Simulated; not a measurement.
**Run report: Al3Cu2, band-structure calculation**

- system: Al3Cu2 (P-3m1, 5 atoms in the cell)
- method: DFT PBEsol, scalar-relativistic, plane waves, PAW, no spin polarisation

The structure derives from a Materials Project entry. Figures and captions count atoms from 1; the log counts them from 0 in places.

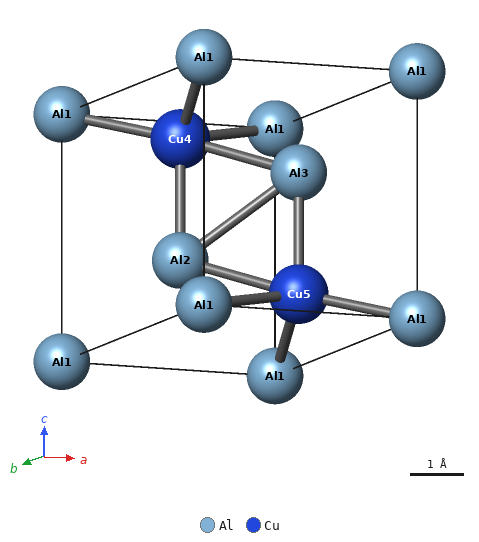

The structure as given in the input (ball-and-stick view of the cell of the calculation, seen at an oblique angle; atoms are numbered from 1 in the order of the input).

### Key numbers

- outcome: converged
- space group (tolerance 0.01 Å): P-3m1 (164)
- electrons treated: 47
- free energy: −14752.0417 eV
- Fermi energy: 11.267 eV
- gap on the k-point mesh: none (metallic)
- pressure: −0.03 GPa
- largest force (length of the vector): 0.003 eV/Å
- hardware: 1 thread of Arm Neoverse V2, 128 GiB of memory available, shared host
- wall time: 1.9 min
- peak memory: 0.75 GiB

### Input
```yaml
crystal:
  lattice:
    - [4.0985855953, 0.0, 0.0]
    - [-2.0492927976, 3.5494792451, 0.0]
    - [0.0, 0.0, 4.9821008573]
  atoms:
    - { symbol: Al, position: [0.0, 0.0, 0.0] }
    - { symbol: Al, position: [0.3333333333, 0.6666666667, 0.3515059881] }
    - { symbol: Al, position: [0.6666666667, 0.3333333333, 0.6484940119] }
    - { symbol: Cu, position: [0.3333333333, 0.6666666667, 0.8422899936] }
    - { symbol: Cu, position: [0.6666666667, 0.3333333333, 0.1577100064] }
basis:
  ecutwfc: 420
kpoints:
  mp_grid: { grid: [12, 12, 8] }
  band_path:
    path:
      - [[0.0, 0.0, 0.0], [0.5, 0.0, 0.0], [0.33333333, 0.33333333, 0.0], [0.0, 0.0, 0.0], [0.0, 0.0, 0.5], [0.5, 0.0, 0.5], [0.33333333, 0.33333333, 0.5], [0.0, 0.0, 0.5]]
      - [[0.5, 0.0, 0.5], [0.5, 0.0, 0.0]]
      - [[0.33333333, 0.33333333, 0.5], [0.33333333, 0.33333333, 0.0]]
    npoints: 14
hamiltonian:
  xc: pbesol
scf:
  occupations: { method: gaussian, width: 0.1 }
  n_extra_bands: 12
output:
  forces: true
  stress: true
  eigenvalues: true
  populations: true
  dos: { projected: true, de: 0.02, nscf_kmesh: { grid: [18, 18, 12] } }
  bader: true
```

Launch command:
```bash
dft run input.yaml --threads 1 --pin off --max-ram 2560MiB --backend cpu --events-out ev --progress --plain --runs-dir out
```

### Log
```
scf.n_extra_bands = 12 over 24 filled bands (N_el = 47.0): the run solves 36 bands
Engine: dft, aarch64-unknown-linux-gnu
Pseudopotentials: kind: paw
Pseudopotential: Al, paw, valence charge 3, recommended cutoff 420 eV (normal), Al.paw
Pseudopotential: Cu, paw, valence charge 19, recommended cutoff 420 eV (normal), Cu.paw
Functional definition: PBEsol
  exchange = pbesol_x
  correlation = pbesol_c
Crystal: 5 atoms, lattice volume = 72.479 Å³
Basis set: ecut = 420 eV, 1397 PW (Γ), exchange–correlation on 60×60×72 points (8 copies of the dense FFT grid, shifted against one another)
Bands: 36, of which v1, the nominal top of the filled ones, is band 24 counted from 1 (23 counted from 0)
Symmetry: 12 space group operations
Space group: P-3m1 (ITA 164), of the structure as read, at distance tolerance 4.2e-5 Å
k-points: 131 of 1152
Non-local potential: Al, projectors of the file, l = 0: 2, l = 1: 2, l = 2: 1
Non-local potential: Cu, projectors of the file, l = 0: 3, l = 1: 2, l = 2: 3, l = 3: 1
PAW form: soft (Blöchl's): semilocal exchange-correlation on the pseudo side does not see the compensation charge
PAW frozen core: Al, regenerated for the run's functional, and the local potential with it (the file was generated under x = pbe(κ = 0.804, μ = 0.2195149727645171), c = pbe(β = 0.06672455060314922))
PAW frozen core: Cu, regenerated for the run's functional, and the local potential with it (the file was generated under x = pbe(κ = 0.804, μ = 0.2195149727645171), c = pbe(β = 0.06672455060314922))
PAW one-centre angular grid: Al, 110 points (default); XC on 64 Gauss nodes
PAW one-centre angular grid: Cu, 590 points (default); XC on 64 Gauss nodes
Initial density: superposition of atomic densities (neutral atoms: chi_scale 0, normalization atom), corrected by the library's trained network
Initial wavefunctions: pseudopotential atomic-orbital guess
Functional: x = pbesol(κ = 0.804, μ = 0.12345679012345678), c = pbesol(β = 0.046)
SCF iter   1: F=—  HF=-14752.053689 eV  |F-HF|=—  |Δ(HF+E_count)|=         —  Δρ=1.14e-2  dr2=5.88e-2  ethr=1.77e-3  ⟨swp⟩=6.8  Hψ=22631  notcnv=0  defer=165
preconditioner: auto → Kerker (q_TF=auto, 2.538 Å⁻¹)  [metal: Δε(μ)=0.022 eV  Ē_g=10.622 eV  σ=0.100 eV  W_gap=0.12  n_scr=22 (ndim 8)  ℏωp=24.3 eV  f_vac=0.001  D(μ)=1.33/eV (n_scr^D=8)]
SCF iter   2: F=—  HF=-14752.043045 eV  |F-HF|=—  |Δ(HF+E_count)|=   1.06e-2  Δρ=1.68e-3  dr2=3.47e-3  ethr=1.25e-4  ⟨swp⟩=2.0  Hψ=7875  notcnv=0  defer=422
SCF iter   3: F=—  HF=-14752.042304 eV  |F-HF|=—  |Δ(HF+E_count)|=   7.41e-4  Δρ=1.53e-3  dr2=2.58e-3  ethr=7.38e-6  ⟨swp⟩=1.4  Hψ=4415  notcnv=0  defer=422
SCF iter   4: F=—  HF=-14752.041718 eV  |F-HF|=—  |Δ(HF+E_count)|=   5.86e-4  Δρ=3.94e-4  dr2=2.71e-4  ethr=5.50e-6  ⟨swp⟩=1.7  Hψ=4615  notcnv=0  defer=422
SCF iter   5: F=—  HF=-14752.041660 eV  |F-HF|=—  |Δ(HF+E_count)|=   5.82e-5  Δρ=9.10e-5  dr2=7.36e-6  ethr=5.77e-7  ⟨swp⟩=2.0  Hψ=4913  notcnv=0  defer=422
SCF iter   6: F=—  HF=-14752.041657 eV  |F-HF|=—  |Δ(HF+E_count)|=   3.47e-6  Δρ=3.79e-5  dr2=1.26e-6  ethr=1.57e-8  ⟨swp⟩=2.1  Hψ=5799  notcnv=0  defer=422
SCF iter   7: F=—  HF=-14752.041657 eV  |F-HF|=—  |Δ(HF+E_count)|=   1.29e-7  Δρ=1.01e-5  dr2=6.28e-8  ethr=2.13e-10  ⟨swp⟩=8.3  Hψ=24894  notcnv=0
SCF iter   8: F=-14752.041657 eV  HF=-14752.041657 eV  |F-HF|=1.87e-9  |Δ(HF+E_count)|=   4.83e-9  Δρ=2.35e-6  dr2=4.22e-9  ethr=1.34e-10  ⟨swp⟩=4.0  Hψ=12912  notcnv=0
SCF 1 converged in 8 iterations: F = -14752.041657 eV  dr2 = 4.22e-9
  greatest PAW one-centre occupation: 1.000 electrons in one spin orbital (limit 2), on the Cu atom at site 4 (counted from 0), in its partial waves of l = 0
NSCF: frozen V_eff on 129 k-points
NSCF: frozen V_eff on 394 k-points
SCF converged after 8 iterations
Free energy (F): -14752.041657 eV
Harris-Foulkes:  -14752.041657 eV  (|F-HF|=1.87e-9)
Internal energy: -14752.034792 eV  (E = F + TS)
E sigma→0 (E₀):  -14752.038225 eV
Entropy (-TS):   -0.006864 eV (-1.373 meV/atom)
Fermi energy:    11.267058 eV
--- Per-component energies (eV) ---
  E_band       = -932.196830
  E_kinetic    = 672.040085
  E_local      = -11633.545950  (includes V_loc(G=0)·N_el)
  E_nonlocal   = 803.086937
  E_hartree    = 5221.294992
  E_xc         = -299.330056
  E_vxc        = -322.392619  (∫ρ·V_xc dr)
  E_paw        = -4608.242080  (= ΣΔE_a)
  E_vpaw       = -893.970291  (= ΣTr[D̂ρ^β])
  E_aug_tail   = 0.000504  (compensation charges beyond the density's cutoff)
  E_ewald      = -4907.809046
  E_core_change = 0.469821  (= ΣΔE_core)
  E_smearing   = -0.006864  (= −TS)
  E_closure    = -0.000000  (closes the sum)
  Σ components = -14752.041657   (vs F -14752.041657, Δ=0.00e0)
--- Forces (eV/Å), atoms counted from 1 ---
  atom   1  Al     0.00000000     0.00000000     0.00000000
  atom   2  Al     0.00000000    -0.00000000    -0.00254154
  atom   3  Al     0.00000000     0.00000000     0.00254154
  atom   4  Cu    -0.00000000    -0.00000000     0.00029955
  atom   5  Cu     0.00000000     0.00000000    -0.00029955
  max |Σ_I F_I| component: 1.62e-17 eV/Å
--- Stress (GPa, compression-positive) ---
       -0.020937      -0.000000       0.000000
        0.000000      -0.020937       0.000000
        0.000000       0.000000      -0.039344
  P = ⅓ Tr σ = -0.0271 GPa (-0.271 kbar)
--- Band table (eV; the first three rows and the last of 131) ---
  k-point 0: bands = ["-102.7350", "-102.7336", "-60.2526", "-60.2466", "-60.2414", "-60.2414", "-60.2344", "-60.2344", "-0.0293", "4.8282", "5.3462", "5.9102", "5.9102", "6.2711", "6.2711", "6.7837", "6.7837", "7.1677", "7.1677", "7.6262", "7.6352", "11.0520", "11.0520", "12.6040", "12.6040", "13.7480", "14.1184", "16.5868", "16.5915", "16.5915", "17.0476", "17.0476", "18.0714", "18.0714", "18.5061", "18.5061"]
  k-point 1: bands = ["-102.7350", "-102.7336", "-60.2526", "-60.2467", "-60.2414", "-60.2414", "-60.2344", "-60.2344", "0.0596", "4.2508", "5.5745", "5.8973", "5.8973", "6.2630", "6.2630", "6.8049", "6.8049", "7.1284", "7.1676", "7.1676", "8.6591", "11.1534", "11.1534", "12.6540", "12.6540", "13.7697", "14.1714", "15.7546", "15.7546", "16.3796", "16.5468", "16.5468", "17.9091", "18.7757", "18.7757", "19.4659"]
  k-point 2: bands = ["-102.7350", "-102.7336", "-60.2526", "-60.2467", "-60.2414", "-60.2414", "-60.2344", "-60.2344", "0.3197", "3.3381", "5.7455", "5.8683", "5.8683", "6.2421", "6.2421", "6.8608", "6.8608", "6.9455", "7.1613", "7.1613", "10.1020", "11.4511", "11.4511", "12.7861", "12.7861", "13.8327", "14.3183", "14.7103", "14.7103", "15.6464", "15.6464", "15.9036", "16.8336", "19.8935", "20.2122", "20.2122"]
  k-point 130: bands = ["-102.7343", "-102.7343", "-60.2510", "-60.2510", "-60.2424", "-60.2366", "-60.2366", "-60.2335", "4.4284", "4.5549", "4.5549", "4.9629", "4.9629", "5.7978", "6.4780", "6.4780", "6.5004", "6.8683", "7.1294", "7.1294", "7.4304", "7.4902", "7.4902", "8.8534", "15.9805", "16.3929", "16.3929", "17.2978", "17.2978", "17.9156", "17.9156", "17.9370", "18.4116", "18.4116", "18.5605", "19.3309"]
--- Löwdin populations: 5 sites ---
  site symbol       q [e]
     0     Al      3.4338
     1     Al      3.2994
     2     Al      3.2994
     3     Cu     18.3050
     4     Cu     18.3050
  spilling = 0.007603 (of n_electrons = 47.000000)
--- Bader charges: 5 sites ---
  site symbol  charge [e]  shift [e]
     0     Al      1.3568     0.0019
     1     Al      1.3410     0.0016
     2     Al      1.3410     0.0016
     3     Cu     -2.0194     0.0026
     4     Cu     -2.0194     0.0026
  estimated error of the sums over rays = 4.7e-4 e
```

### File bader_charges.tsv
```
# site	symbol	x_ang	y_ang	z_ang	partial_charge_e	electrons	volume_ang3	relative_density_drop	shared_charge_e	partial_wave_shift_e
# quadrature_error_electrons = 4.7e-4
0	Al	0.0000	0.0000	0.0000	1.35677	11.64323	9.51	-	1.35677	0.00186
1	Al	0.0000	2.3663	1.7512	1.34104	11.65896	10.06	-	1.34104	0.00163
2	Al	2.0493	1.1832	3.2309	1.34102	11.65898	10.06	-	1.34102	0.00163
3	Cu	0.0000	2.3663	4.1964	-2.01940	31.01940	21.42	-	-2.01940	0.00256
4	Cu	2.0493	1.1832	0.7857	-2.01944	31.01944	21.42	-	-2.01944	0.00256
```

### File populations.tsv
```
# site	symbol	l	j	q
# orbitals = lowdin
# n_electrons = 47.000000
# spilling = 0.007603
0	Al	0_3S	-	0.958994
0	Al	1_3P	-	2.474765
1	Al	0_3S	-	0.917629
1	Al	1_3P	-	2.381770
2	Al	0_3S	-	0.917629
2	Al	1_3P	-	2.381770
3	Cu	0_3S	-	1.983568
3	Cu	0_4S	-	0.624938
3	Cu	1_3P	-	5.996482
3	Cu	2_3D	-	9.700061
4	Cu	0_3S	-	1.983568
4	Cu	0_4S	-	0.624938
4	Cu	1_3P	-	5.996482
4	Cu	2_3D	-	9.700061
```

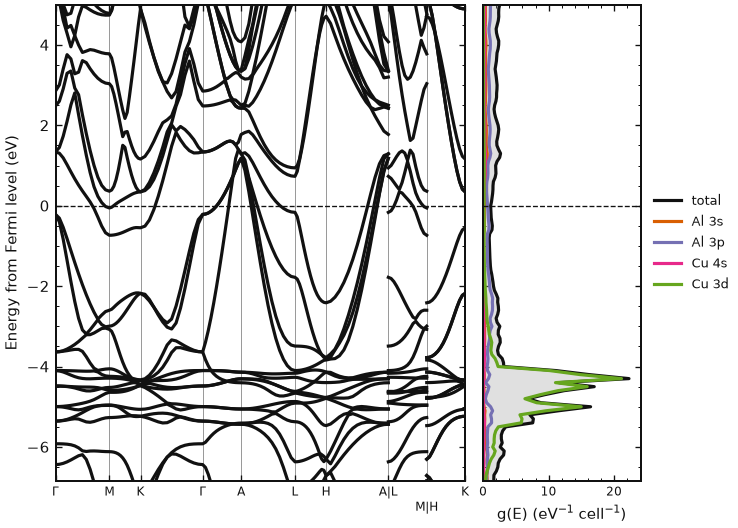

Band structure along Γ–M–K–Γ–A–L–H–A|L–M|H–K and density of states (projected on Löwdin-orthogonalised atomic shells), with energies from the Fermi level. Bands cross the Fermi level: a metal at this level of theory.

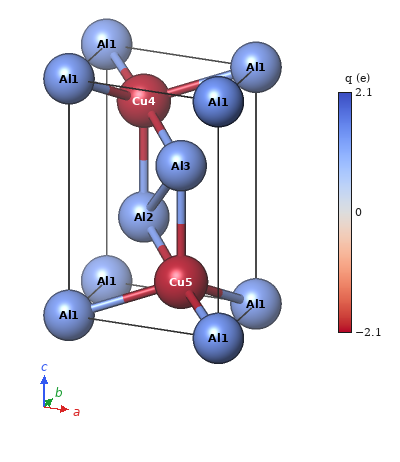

Bader charges, as the colour of each atom (ball-and-stick view of the cell of the calculation, seen slightly off an axis; atoms are numbered from 1 in the order of the input). By element: Al +1.34 to +1.36 and Cu −2.02 e.
